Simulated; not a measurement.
## Pt: geometry relaxation (part 1 of 2)

The run: geometry relaxation of Pt (slab, 16 atoms in the cell). Method and program: DFT PBE, scalar-relativistic, plane waves, PAW, no spin polarisation.

The structure derives from an entry of the Crystallography Open Database. The input holds or restrains some coordinates. Figures and captions count atoms from 1; the log counts them from 0 in places.

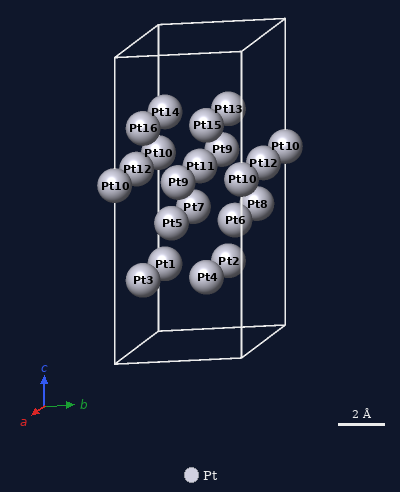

**Figure 1.** The starting structure (spheres-only view of the cell of the calculation, with the vacuum cut short, seen slightly off an axis; atoms are numbered from 1 in the order of the input). An atom can appear more than once, as a periodic image.

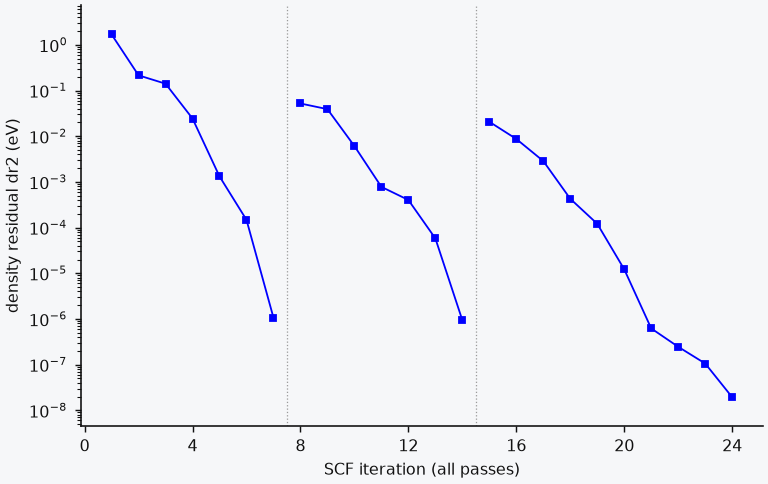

**Figure 2.** Convergence of the self-consistent field: density residual dr2 against the SCF iteration. The dotted lines part the SCF passes of the relaxation: geometry steps, rejected trials and re-solves on a re-selected basis. The passes take 7, 7 and 10 iterations.

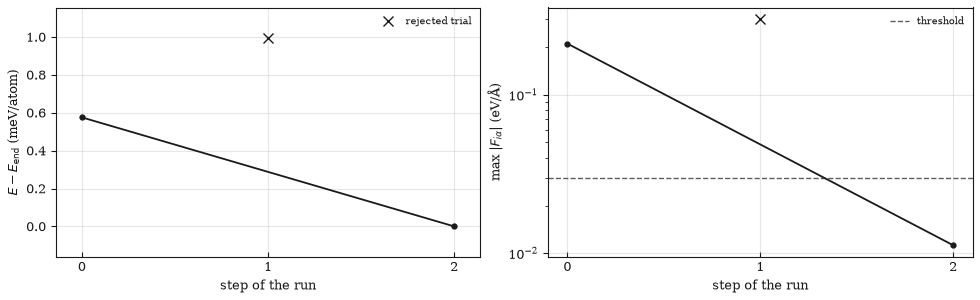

**Figure 3.** Progress of the restrained relaxation, step by step (the first geometry is step 0 here and step 1 in the log).

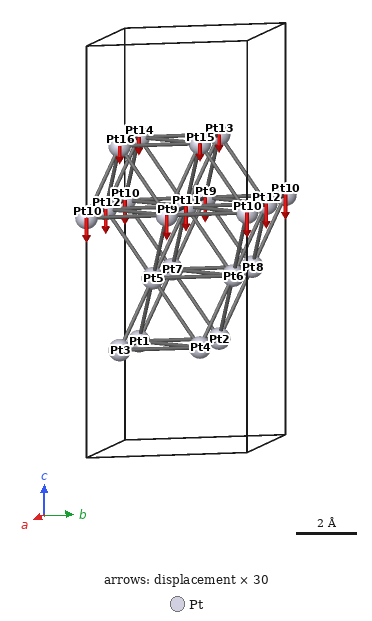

**Figure 4.** The starting structure with the displacements as red arrows, magnified 30 times (ball-and-stick view of the cell of the calculation, with the vacuum cut short, seen slightly off an axis). After 2 geometry steps the energy has fallen by 0.6 meV per atom. The largest force component left free by the constraints goes from 0.21 to 0.011 eV/Å. The line search rejected the trial step at point 1 (counted from 0) and went back. The largest moves, 0.028 Å, are those of Pt9, Pt10, Pt11 and Pt12. The lattice vectors keep their values. Among the contacts that change: Pt5–Pt11 2.807 → 2.784 Å. (Atoms are counted from 1 in the order of the input.)

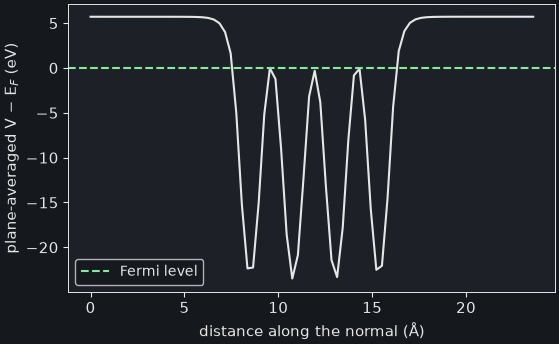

**Figure 5.** Plane average of the electrostatic potential energy of an electron across the cell, from the Fermi level. The vacuum level lies 5.72 eV above the Fermi level.

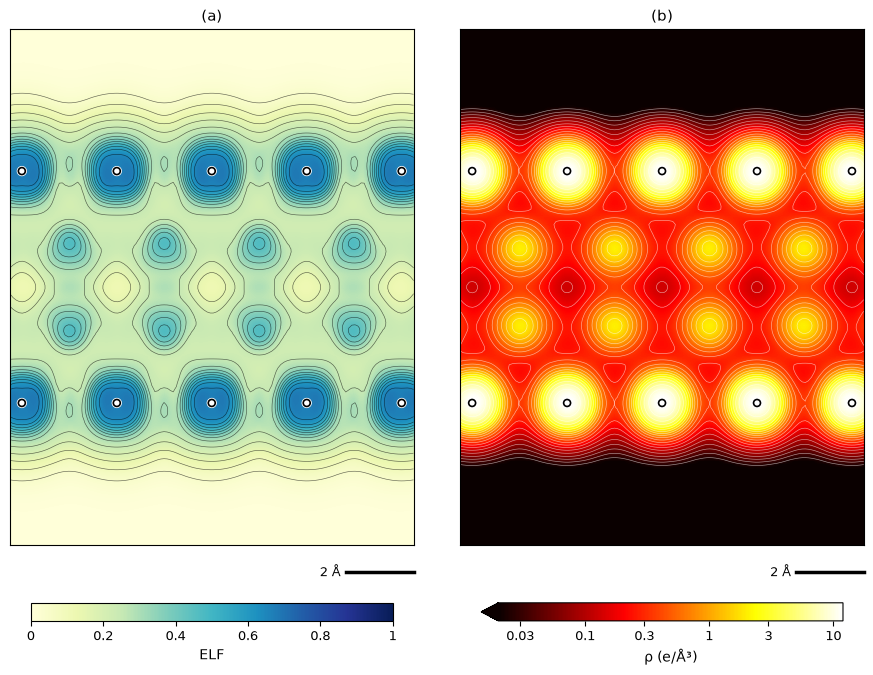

**Figure 6.** (a) electron localisation function; (b) valence electron density on the (010) plane of the calculation cell, a cut from vacuum to vacuum. Circles mark the nuclei in the plane (Pt). Atoms in the plane: Pt. Pt–Pt (2.81 Å): ρ is about 0.35 e/Å³ halfway; the ELF is about 0.30 at the midpoint (no shared electron pair). The density dies away to nearly zero in the vacuum. The strong features right at Pt lie inside the PAW spheres (semicore, d or f shells) and say nothing about bonding. In a PAW calculation such maps are meaningful between the atoms, not at the nuclei.

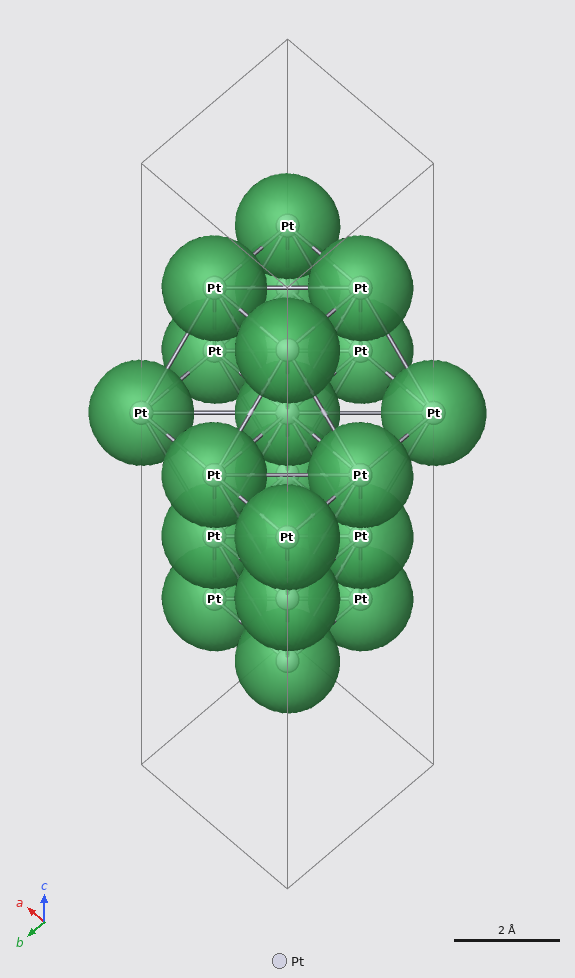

**Figure 7.** Isosurface of the valence electron density at 0.8 e/Å³ (green), seen at an oblique angle. Sticks mark near contacts. At this value the density breaks into separate islands; it holds about 75 % of the electrons treated as valence (semicore included). It is pinched off along the Pt–Pt (2.78 Å) contacts. On the grid the lowest density along these lines, outside the cores, is 0.37 e/Å³ (Pt–Pt, 2.78 Å).

The input that produced these results follows, with the program's output.

**Input**
```yaml
crystal:
  lattice:
    - [5.6145890053, 0.0, 0.0]
    - [-2.8072945027, 4.8623767104, 0.0]
    - [0.0, 0.0, 23.8764390892]
  atoms:
    - { symbol: Pt, position: [0.3333333333, 0.1666666667, 0.3559994842] }
    - { symbol: Pt, position: [0.3333333333, 0.6666666667, 0.3559994842] }
    - { symbol: Pt, position: [0.8333333333, 0.1666666667, 0.3559994842] }
    - { symbol: Pt, position: [0.8333333333, 0.6666666667, 0.3559994842] }
    - { symbol: Pt, position: [0.6666666667, 0.3333333333, 0.4519998281] }
    - { symbol: Pt, position: [0.6666666667, 0.8333333333, 0.4519998281] }
    - { symbol: Pt, position: [0.1666666667, 0.3333333333, 0.4519998281] }
    - { symbol: Pt, position: [0.1666666667, 0.8333333333, 0.4519998281] }
    - { symbol: Pt, position: [0.0, 0.5, 0.5480001719] }
    - { symbol: Pt, position: [0.0, 0.0, 0.5480001719] }
    - { symbol: Pt, position: [0.5, 0.5, 0.5480001719] }
    - { symbol: Pt, position: [0.5, 0.0, 0.5480001719] }
    - { symbol: Pt, position: [0.3333333333, 0.6666666667, 0.6440005158] }
    - { symbol: Pt, position: [0.3333333333, 0.1666666667, 0.6440005158] }
    - { symbol: Pt, position: [0.8333333333, 0.6666666667, 0.6440005158] }
    - { symbol: Pt, position: [0.8333333333, 0.1666666667, 0.6440005158] }
basis:
  ecutwfc: 420
kpoints:
  mp_grid: { grid: [6, 6, 1] }
hamiltonian:
  xc: pbe
scf:
  occupations: { method: gaussian, width: 0.1 }
output:
  forces: true
  eigenvalues: true
  write_density: true
  write_potential: true
  elf: true
  volumetric_format: npy
relax:
  adjacent_minimum: "off"
  f_tol: 0.03
  max_steps: 70
  constraints: [{ sites: [0, 1, 2, 3, 4, 5, 6, 7] }]
efield:
  axis: 3
  dipole_correction: true
```

Run as:
```bash
dft run input.yaml --threads 4 --pin off --max-ram 10240MiB --backend cpu --events-out ev --progress --plain --runs-dir out
```

**Output**
```
Engine: dft, x86_64-unknown-linux-gnu
Pseudopotentials: kind: paw
Pseudopotential: Pt, paw, valence charge 18, recommended cutoff 420 eV (normal), Pt.paw
Functional definition: PBE
  parameter kappa = 0.804
  parameter beta = 0.06672455060314922
  exchange = pbe_x(kappa = kappa, mu = beta*pi^2/3)
  correlation = pbe_c(beta = beta)
Crystal: 16 atoms, lattice volume = 651.833 Å³
Basis set: ecut = 420 eV, 12763 PW (Γ), exchange–correlation on 80×80×320 points (8 copies of the dense FFT grid, shifted against one another)
Bands: 173, of which v1, the nominal top of the filled ones, is band 144 counted from 1 (143 counted from 0)
Symmetry: 24 space group operations
k-points: 7 of 36 (time reversal used)
Non-local potential: Pt, projectors of the file, l = 0: 3, l = 1: 2, l = 2: 2, l = 3: 1
PAW form: soft (Blöchl's): semilocal exchange-correlation on the pseudo side does not see the compensation charge
PAW one-centre angular grid: Pt, 590 points (default); XC on 64 Gauss nodes
Initial density: superposition of atomic densities (neutral atoms: chi_scale 0, normalization atom), corrected by the library's trained network
Initial wavefunctions: pseudopotential atomic-orbital guess
Functional: x = pbe(κ = 0.804, μ = 0.2195149727645171), c = pbe(β = 0.06672455060314922)
SCF iter   1: F=—  HF=-200363.411566 eV  |F-HF|=—  |Δ(HF+E_count)|=         —  Δρ=7.04e-3  dr2=1.69e0  ethr=1.77e-3  p=-0.000 e·Å  D=-1.67e-13 V/Å  ΔV_dip=0.00 eV  dr2_dipole=1.18e-6  V_vac-E_F(+/−)=5.26/5.26 eV  ⟨swp⟩=7.3  Hψ=5012  notcnv=0  defer=41
efield: sawtooth ramp at fractional position 0.9500 (placed from the atoms, in the widest stretch of the axis that holds none; the zero of the levels goes with the place), width 0.1000; the density the first Hamiltonian is built on has a dipole p = -0.000 e·Å; the dipole correction subtracts the counter field D = -1.67e-13 V/Å, which shifts the + side's vacuum level by +0.00 eV against the − side's; the planar-averaged density in the ramp window peaks in size at 1.1e-5 e/Å³
preconditioner: auto → LDOS  [metal: Δε(μ)=0.014 eV  Ē_g=7.051 eV  σ=0.100 eV  W_gap=0.08  n_scr=150 (ndim 8)  ℏωp=18.4 eV  f_vac=0.564  D(μ)=23.97/eV (n_scr^D=174)  β→1.0]
SCF iter   2: F=—  HF=-200363.402871 eV  |F-HF|=—  |Δ(HF+E_count)|=   8.70e-3  Δρ=4.24e-3  dr2=2.15e-1  ethr=5.87e-4  p=0.000 e·Å  D=3.22e-6 V/Å  ΔV_dip=-0.00 eV  dr2_dipole=8.87e-7  V_vac-E_F(+/−)=5.92/5.92 eV  ⟨swp⟩=2.0  Hψ=1505  notcnv=0  defer=113
SCF iter   3: F=—  HF=-200363.372507 eV  |F-HF|=—  |Δ(HF+E_count)|=   3.04e-2  Δρ=1.58e-3  dr2=1.41e-1  ethr=7.46e-5  p=-0.000 e·Å  D=-2.00e-6 V/Å  ΔV_dip=0.00 eV  dr2_dipole=1.46e-6  V_vac-E_F(+/−)=5.66/5.66 eV  ⟨swp⟩=2.6  Hψ=1769  notcnv=0  defer=113
SCF iter   4: F=—  HF=-200363.366257 eV  |F-HF|=—  |Δ(HF+E_count)|=   6.25e-3  Δρ=7.33e-4  dr2=2.44e-2  ethr=4.91e-5  p=-0.000 e·Å  D=-8.09e-6 V/Å  ΔV_dip=0.00 eV  dr2_dipole=1.58e-9  V_vac-E_F(+/−)=5.71/5.71 eV  ⟨swp⟩=2.0  Hψ=1529  notcnv=0  defer=104
SCF iter   5: F=—  HF=-200363.364969 eV  |F-HF|=—  |Δ(HF+E_count)|=   1.29e-3  Δρ=3.72e-4  dr2=1.32e-3  ethr=8.48e-6  p=0.000 e·Å  D=1.75e-5 V/Å  ΔV_dip=-0.00 eV  dr2_dipole=2.15e-8  V_vac-E_F(+/−)=5.73/5.73 eV  ⟨swp⟩=2.0  Hψ=1605  notcnv=0  defer=104
SCF iter   6: F=—  HF=-200363.365262 eV  |F-HF|=—  |Δ(HF+E_count)|=   2.93e-4  Δρ=9.46e-5  dr2=1.48e-4  ethr=4.58e-7  p=-0.000 e·Å  D=-7.75e-6 V/Å  ΔV_dip=0.00 eV  dr2_dipole=1.41e-9  V_vac-E_F(+/−)=5.72/5.72 eV  ⟨swp⟩=2.7  Hψ=1759  notcnv=0  defer=91
SCF iter   7: F=-200363.365294 eV  HF=-200363.365290 eV  |F-HF|=3.90e-6  |Δ(HF+E_count)|=   2.80e-5  Δρ=1.93e-5  dr2=1.07e-6  ethr=7.81e-9  p=0.000 e·Å  D=4.10e-6 V/Å  ΔV_dip=-0.00 eV  dr2_dipole=1.48e-8  V_vac-E_F(+/−)=5.72/5.72 eV  ⟨swp⟩=21.4  Hψ=12929  notcnv=0
SCF 1 converged in 7 iterations: F = -200363.365294 eV  dr2 = 1.07e-6
  greatest PAW one-centre occupation: 1.000 electrons in one spin orbital (limit 2), on the Pt atom at site 7 (counted from 0), in its partial waves of l = 0
relax step   1: F+E_penalty+E_count = -200363.36529433 eV  Δ(F+E_penalty+E_count) = +0.000e0 eV  max|allowed force component| = 2.104e-1 eV/Å  Δτ_max = 0.0000 Å  (7 SCF iters, dr2 threshold 2.25e-5 eV, accepted)
Initial density: handed on by an earlier stage of this run
Initial wavefunctions: those handed on with the density
iter 1 solved again at ethr=1.76e-5 eV; its pass at ethr=3.10e-3 eV (dr2=5.07e-2 eV) is discarded
SCF iter   1: F=—  HF=-200363.367515 eV  |F-HF|=—  |Δ(HF+E_count)|=         —  Δρ=3.94e-3  dr2=5.20e-2  ethr=1.76e-5  p=0.000 e·Å  D=3.84e-6 V/Å  ΔV_dip=-0.00 eV  dr2_dipole=2.87e-3  V_vac-E_F(+/−)=5.70/5.70 eV  ⟨swp⟩=2.0  Hψ=4145  notcnv=0  defer=123
efield: sawtooth ramp at fractional position 0.9500 (handed on by an earlier solve), width 0.1000; the density the first Hamiltonian is built on has a dipole p = 0.000 e·Å; the dipole correction subtracts the counter field D = 3.84e-6 V/Å, which shifts the + side's vacuum level by -0.00 eV against the − side's; the planar-averaged density in the ramp window peaks in size at 2.8e-6 e/Å³
preconditioner: auto → LDOS  [metal: Δε(μ)=0.056 eV  Ē_g=7.139 eV  σ=0.100 eV  W_gap=0.29  n_scr=150 (ndim 8)  ℏωp=18.4 eV  f_vac=0.565  D(μ)=26.28/eV (n_scr^D=230)  β→1.0]
SCF iter   2: F=—  HF=-200363.366648 eV  |F-HF|=—  |Δ(HF+E_count)|=   8.67e-4  Δρ=1.68e-3  dr2=3.91e-2  ethr=1.76e-5  p=-0.013 e·Å  D=-3.65e-3 V/Å  ΔV_dip=0.09 eV  dr2_dipole=9.54e-3  V_vac-E_F(+/−)=5.79/5.70 eV  ⟨swp⟩=2.0  Hψ=1926  notcnv=0  defer=123
SCF iter   3: F=—  HF=-200363.358694 eV  |F-HF|=—  |Δ(HF+E_count)|=   7.95e-3  Δρ=4.41e-4  dr2=6.09e-3  ethr=1.36e-5  p=0.002 e·Å  D=6.88e-4 V/Å  ΔV_dip=-0.02 eV  dr2_dipole=5.82e-4  V_vac-E_F(+/−)=5.69/5.70 eV  ⟨swp⟩=2.1  Hψ=1794  notcnv=0  defer=123
SCF iter   4: F=—  HF=-200363.358257 eV  |F-HF|=—  |Δ(HF+E_count)|=   4.38e-4  Δρ=1.80e-4  dr2=7.79e-4  ethr=2.11e-6  p=-0.001 e·Å  D=-1.94e-4 V/Å  ΔV_dip=0.00 eV  dr2_dipole=5.86e-5  V_vac-E_F(+/−)=5.71/5.70 eV  ⟨swp⟩=2.3  Hψ=1561  notcnv=0  defer=123
SCF iter   5: F=—  HF=-200363.358582 eV  |F-HF|=—  |Δ(HF+E_count)|=   3.25e-4  Δρ=8.53e-5  dr2=4.02e-4  ethr=2.70e-7  p=-0.001 e·Å  D=-1.82e-4 V/Å  ΔV_dip=0.00 eV  dr2_dipole=1.51e-5  V_vac-E_F(+/−)=5.71/5.70 eV  ⟨swp⟩=2.1  Hψ=1728  notcnv=0  defer=124
SCF iter   6: F=—  HF=-200363.358563 eV  |F-HF|=—  |Δ(HF+E_count)|=   1.94e-5  Δρ=3.77e-5  dr2=5.80e-5  ethr=1.40e-7  p=-0.001 e·Å  D=-3.51e-4 V/Å  ΔV_dip=0.01 eV  dr2_dipole=1.47e-6  V_vac-E_F(+/−)=5.71/5.70 eV  ⟨swp⟩=1.9  Hψ=1379  notcnv=0  defer=124
SCF iter   7: F=-200363.358564 eV  HF=-200363.358564 eV  |F-HF|=3.21e-7  |Δ(HF+E_count)|=   1.35e-6  Δρ=1.63e-5  dr2=9.40e-7  ethr=9.61e-10  p=-0.001 e·Å  D=-3.74e-4 V/Å  ΔV_dip=0.01 eV  dr2_dipole=3.48e-8  V_vac-E_F(+/−)=5.71/5.70 eV  ⟨swp⟩=20.7  Hψ=11915  notcnv=0
SCF 2 converged in 7 iterations: F = -200363.358564 eV  dr2 = 9.40e-7
relax step   2: F+E_penalty+E_count = -200363.35856438 eV  Δ(F+E_penalty+E_count) = +6.730e-3 eV  max|allowed force component| = 3.015e-1 eV/Å  Δτ_max = 0.0584 Å  (7 SCF iters, dr2 threshold 2.77e-6 eV, rejected (line search))
SCF iter   1: F=—  HF=-200363.376739 eV  |F-HF|=—  |Δ(HF+E_count)|=         —  Δρ=1.97e-3  dr2=2.07e-2  ethr=4.40e-5  p=-0.001 e·Å  D=-3.74e-4 V/Å  ΔV_dip=0.01 eV  dr2_dipole=4.80e-3  V_vac-E_F(+/−)=5.72/5.71 eV  ⟨swp⟩=2.7  Hψ=2197  notcnv=0  defer=128
efield: sawtooth ramp at fractional position 0.9500 (handed on by an earlier solve), width 0.1000; the density the first Hamiltonian is built on has a dipole p = -0.001 e·Å; the dipole correction subtracts the counter field D = -3.74e-4 V/Å, which shifts the + side's vacuum level by +0.01 eV against the − side's; the planar-averaged density in the ramp window peaks in size at 2.2e-6 e/Å³
preconditioner: auto → LDOS  [metal: Δε(μ)=0.012 eV  Ē_g=7.137 eV  σ=0.100 eV  W_gap=0.07  n_scr=150 (ndim 8)  ℏωp=18.4 eV  f_vac=0.565  D(μ)=26.15/eV (n_scr^D=218)  β→1.0]
SCF iter   2: F=—  HF=-200363.376018 eV  |F-HF|=—  |Δ(HF+E_count)|=   7.22e-4  Δρ=8.16e-4  dr2=8.70e-3  ethr=7.18e-6  p=0.005 e·Å  D=1.51e-3 V/Å  ΔV_dip=-0.04 eV  dr2_dipole=1.97e-3  V_vac-E_F(+/−)=5.68/5.72 eV  ⟨swp⟩=2.0  Hψ=2104  notcnv=0  defer=128
SCF iter   3: F=—  HF=-200363.374419 eV  |F-HF|=—  |Δ(HF+E_count)|=   1.60e-3  Δρ=2.79e-4  dr2=2.86e-3  ethr=3.02e-6  p=-0.003 e·Å  D=-8.42e-4 V/Å  ΔV_dip=0.02 eV  dr2_dipole=5.58e-4  V_vac-E_F(+/−)=5.73/5.71 eV  ⟨swp⟩=2.0  Hψ=1801  notcnv=0  defer=128
SCF iter   4: F=—  HF=-200363.374208 eV  |F-HF|=—  |Δ(HF+E_count)|=   2.10e-4  Δρ=1.10e-4  dr2=4.27e-4  ethr=9.92e-7  p=-0.001 e·Å  D=-3.04e-4 V/Å  ΔV_dip=0.01 eV  dr2_dipole=8.31e-5  V_vac-E_F(+/−)=5.72/5.71 eV  ⟨swp⟩=2.0  Hψ=1608  notcnv=0  defer=128
SCF iter   5: F=—  HF=-200363.374186 eV  |F-HF|=—  |Δ(HF+E_count)|=   2.26e-5  Δρ=4.62e-5  dr2=1.21e-4  ethr=1.48e-7  p=-0.001 e·Å  D=-2.13e-4 V/Å  ΔV_dip=0.01 eV  dr2_dipole=1.11e-5  V_vac-E_F(+/−)=5.72/5.71 eV  ⟨swp⟩=1.7  Hψ=1194  notcnv=0  defer=128
SCF iter   6: F=—  HF=-200363.374176 eV  |F-HF|=—  |Δ(HF+E_count)|=   9.74e-6  Δρ=2.10e-5  dr2=1.22e-5  ethr=4.20e-8  p=-0.000 e·Å  D=-1.19e-4 V/Å  ΔV_dip=0.00 eV  dr2_dipole=3.15e-9  V_vac-E_F(+/−)=5.71/5.71 eV  ⟨swp⟩=2.1  Hψ=1430  notcnv=0  defer=128
SCF iter   7: F=—  HF=-200363.374503 eV  |F-HF|=—  |Δ(HF+E_count)|=   3.27e-4  Δρ=8.23e-6  dr2=6.21e-7  ethr=4.25e-9  p=-0.000 e·Å  D=-1.32e-4 V/Å  ΔV_dip=0.00 eV  dr2_dipole=1.18e-11  V_vac-E_F(+/−)=5.72/5.71 eV  ⟨swp⟩=2.0  Hψ=1562  notcnv=0  defer=128
SCF iter   8: F=—  HF=-200363.374503 eV  |F-HF|=—  |Δ(HF+E_count)|=   7.06e-8  Δρ=2.72e-6  dr2=2.46e-7  ethr=2.16e-10  p=-0.000 e·Å  D=-1.25e-4 V/Å  ΔV_dip=0.00 eV  dr2_dipole=6.33e-8  V_vac-E_F(+/−)=5.71/5.71 eV  ⟨swp⟩=2.9  Hψ=1954  notcnv=0  defer=128
SCF iter   9: F=—  HF=-200363.374503 eV  |F-HF|=—  |Δ(HF+E_count)|=   6.02e-8  Δρ=1.32e-6  dr2=1.06e-7  ethr=3.47e-11  p=-0.000 e·Å  D=-1.22e-4 V/Å  ΔV_dip=0.00 eV  dr2_dipole=3.62e-8  V_vac-E_F(+/−)=5.71/5.71 eV  ⟨swp⟩=18.6  Hψ=9845  notcnv=0
SCF iter  10: F=-200363.374503 eV  HF=-200363.374503 eV  |F-HF|=7.60e-9  |Δ(HF+E_count)|=   1.82e-8  Δρ=8.03e-7  dr2=1.94e-8  ethr=3.47e-11  p=-0.000 e·Å  D=-1.24e-4 V/Å  ΔV_dip=0.00 eV  dr2_dipole=4.19e-9  V_vac-E_F(+/−)=5.71/5.71 eV  ⟨swp⟩=11.7  Hψ=8244  notcnv=0
SCF 3 converged in 10 iterations: F = -200363.374503 eV  dr2 = 1.94e-8
```

Time and hardware: a run of the PBE relaxation behind this (16 atoms in its input) took 67 s of wall time on 4 threads of Arm Neoverse V2, with a peak memory of 2.4 GiB. The host was shared with other jobs. The program was a development build.
